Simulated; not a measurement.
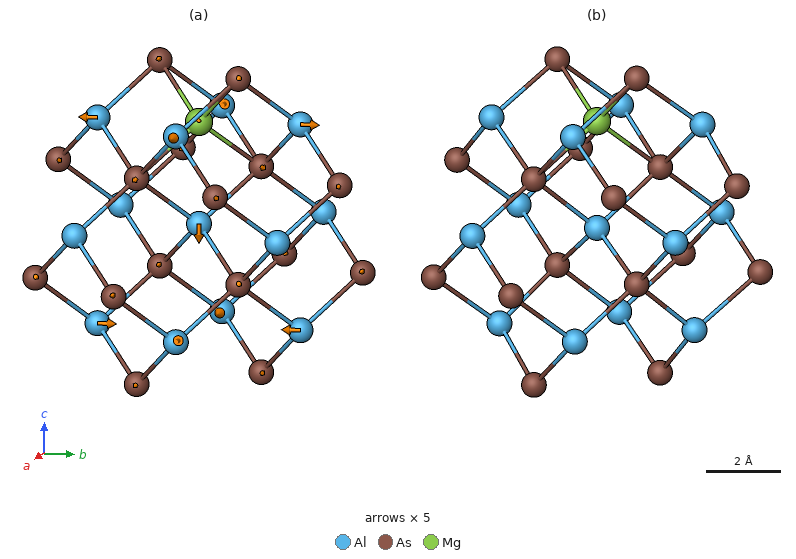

The structure of a defect cell of composition MgAl₈As₈ (cell charge +2) before (left) and after (right) a relaxation, at one scale. The orange arrows give the displacements, 5 times their true length.

A ball-and-stick model of the atoms within 5.0 Å of the atom that moves most (axes of the conventional cell (4 times the calculation's cell)), seen slightly off an axis. Lengths and directions refer to the drawn axes.

Case: Mg interstitial, charge +2, atoms relaxed.

These are results of DFT PBEsol, scalar-relativistic, plane waves, PAW, not measurements.

Input
```yaml
crystal:
  lattice:
    - [0.0, 5.675801601, -5.675801601]
    - [5.675801601, 5.675801601, 0.0]
    - [5.675801601, 0.0, -5.675801601]
  atoms:
    - { symbol: Al, position: [0.5, 0.0, 0.5] }
    - { symbol: Al, position: [0.5, 0.5, 0.5] }
    - { symbol: Al, position: [0.0, 0.0, 0.5] }
    - { symbol: Al, position: [0.0, 0.5, 0.5] }
    - { symbol: Al, position: [0.5, 0.0, 0.0] }
    - { symbol: Al, position: [0.5, 0.5, 0.0] }
    - { symbol: Al, position: [0.0, 0.0, 0.0] }
    - { symbol: Al, position: [0.0, 0.5, 0.0] }
    - { symbol: As, position: [0.125, 0.125, 0.125] }
    - { symbol: As, position: [0.125, 0.625, 0.125] }
    - { symbol: As, position: [0.625, 0.125, 0.125] }
    - { symbol: As, position: [0.625, 0.625, 0.125] }
    - { symbol: As, position: [0.125, 0.125, 0.625] }
    - { symbol: As, position: [0.125, 0.625, 0.625] }
    - { symbol: As, position: [0.625, 0.125, 0.625] }
    - { symbol: As, position: [0.625, 0.625, 0.625] }
    - { symbol: Mg, position: [0.7528236961, 0.7468055497, 0.7519902047] }
total_charge: 2
basis:
  ecutwfc: 420
  xc_grid: 2
kpoints:
  mp_grid: { grid: [2, 2, 2], shift: [0.0, 0.0, 0.0] }
hamiltonian:
  xc: pbesol
scf:
  occupations: { method: gaussian, width: 0.02 }
output:
  forces: true
  stress: false
  eigenvalues: true
  write_density: true
  write_potential: true
  elf: true
  volumetric_format: npy
relax:
  adjacent_minimum: "off"
  f_tol: 0.02
  max_steps: 60
```

Launched with:
```bash
dft run input.yaml --threads 4 --pin off --max-ram 8192MiB --backend cpu --events-out ev --progress --plain --runs-dir out
```

**Summarise the run.**

Over 3 geometry steps the energy falls by 0.573 eV per cell of the calculation. The largest force component goes from 1.7 to 0.015 eV/Å. The largest move is that of Al8, 0.11 Å along −c. Largest moves by element: Al 0.11 Å, As 0.04 Å, Mg 0.02 Å. The cell stays as it was. Near-neighbour distances that change, for instance: Al8–As12 2.458 → 2.535 Å, Al3–As14 2.458 → 2.534 Å, Al3–As13 2.458 → 2.407 Å, As12–Mg17 2.445 → 2.491 Å. Bond angles that change, for instance: As9–Al8–As10 109.5° → 115.3°, Al3–As9–Al5 109.5° → 106.5°, Al3–As9–Al7 109.5° → 112.3°. Cost: 16 s on 4 threads of Arm Neoverse V2, with other jobs on the host, peak memory 1.1 GiB.

Limits of the set-up: the periodic images lie only 8.0 Å apart, so the values are limited by the cell's size; the cell is charged, on a uniform background, and energies carry no finite-size correction.
